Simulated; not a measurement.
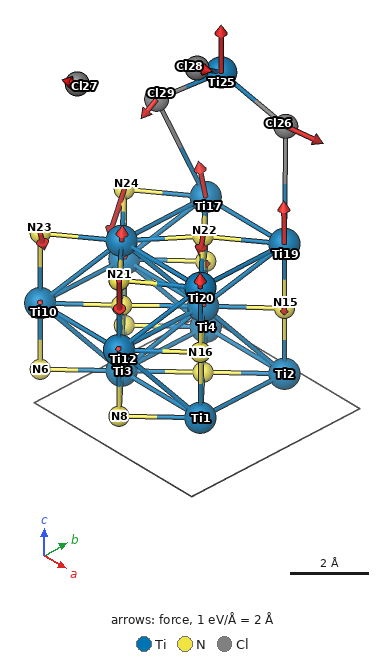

Starting geometry of a slab of composition Ti₁₃N₁₂Cl₄ (cut from the Fm-3m phase) with the computed forces as red arrows. A ball-and-stick model of the cell of the calculation, outlined in the plane, without the vacuum (origin shifted), seen from a free direction.

Case: 1 TiCl4 a cell, flat, over a bridge Ti-N site. The slab is the (1 0 0) face of TiN with TiCl4 on it. 8 atoms are held fixed.

Computed with DFT PBE+D3(BJ), scalar-relativistic, plane waves, PAW. (plane-wave cutoff 420 eV; k-point mesh 3 × 3 × 1; occupations gaussian; smearing width 0.1 eV; no spin polarisation; dipole correction; atoms relaxed in a fixed cell; force threshold 0.04 eV/Å; at most 100 steps)

Question: What follows when this structure is relaxed?

Answer: It isn't relaxed: the largest force vector, on Ti atoms, is 0.77 eV/Å. The final displacements have little in common with the starting forces (cosine between the two patterns 0.11). After 18 accepted moves (20 points after the start) the energy has fallen by 0.721 eV per cell of the calculation. The largest force component left free by the constraints goes from 0.77 to 0.0084 eV/Å. 2 steps only repeated the SCF at the same geometry. The forces were under the threshold at step 5 (counted from 0), but the run went on from there. The largest move is that of a Cl atom, 2.32 Å at 76° to the normal (−c side). Largest moves by element: Cl 2.32 Å, Ti 1.77 Å, N 0.06 Å. The cell stays as it was. Near-neighbour distances that change, for instance: Cl–Ti 3.773 → 2.636 Å, Cl–Ti 3.133 → 3.961 Å, Cl–Ti 3.214 → 2.633 Å, Cl–Ti 2.180 → 2.290 Å. New near contacts form: Cl–Ti (3.77 → 2.64 Å). Bond angles that change, for instance: Ti–Cl–Ti 102.6° → 122.5°, Cl–Ti–Cl 109.5° → 119.7°, Cl–Ti–Cl 109.5° → 117.0°.

Limits of the set-up: the periodic images lie only 5.9 Å apart, so the values are limited by the cell's size.

The PBE+D3(BJ) relaxation behind this (29 atoms in its input) took 6.2 min of wall time on 8 threads of Intel Xeon Platinum 8488C (Sapphire Rapids), with a peak memory of 3 GiB. Command: `dft run input.yaml --threads 8 --pin off --max-ram 20480MiB --backend cpu --events-out ev --progress --plain --runs-dir out`. The host was shared, so the time is rough. The program was a development build.
